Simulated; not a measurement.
# Cu3Pd (Pm-3m): equation of state

How stiff is Cu3Pd in PBEsol, and what volume does it want? The cell is scaled to several volumes.

Program: an electronic-structure code. These are calculated values, not measurements. Logs are shortened: lines on timing, memory, paths and dates and some standing lists are left out, and cuts for length are marked.

### Step 1. The structure

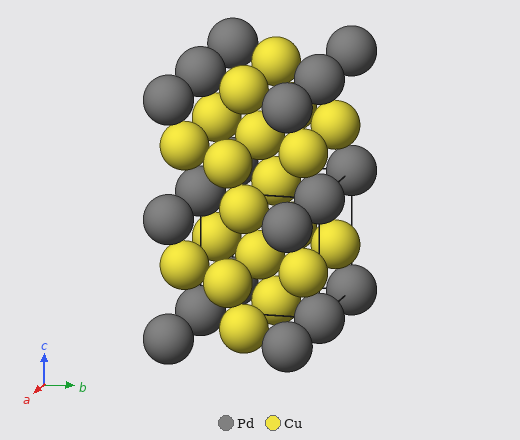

The structure, seen slightly off an axis (palladium grey, copper yellow).

### Step 2. Equation of state, PBEsol

Potentials or basis: all-electron LAPW, scalar-relativistic.

This step only gathers the single runs of the series.

Results:

| Quantity | Value |
| --- | --- |
| Equilibrium volume | 12.21 Å³/atom |
| Bulk modulus | 177 GPa |
| Pressure derivative of the bulk modulus | 5.1 |

Energy against volume, from the lowest point:
```
volume (Å³/atom)  energy (meV/atom)
          11.807               7.48
          12.058               0.65
          12.310               0.00
          12.561               4.79
          12.812              14.39
          13.063              28.21
          13.315              45.76
```

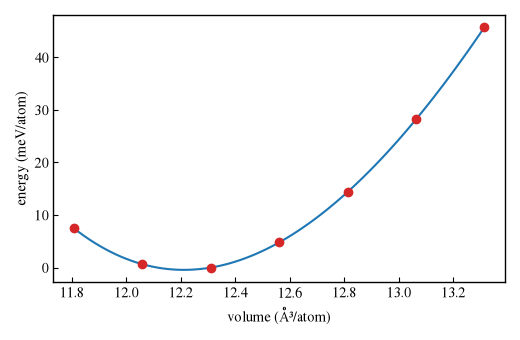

Energy against volume with the fitted curve.

Zero-point motion and thermal expansion aren't in these numbers.

Time and hardware: the PBEsol equation of state behind this (4 atoms in its input) took 86 s on 2 threads of Arm Neoverse V2. The host was shared, so the time is rough. The program was a development build.
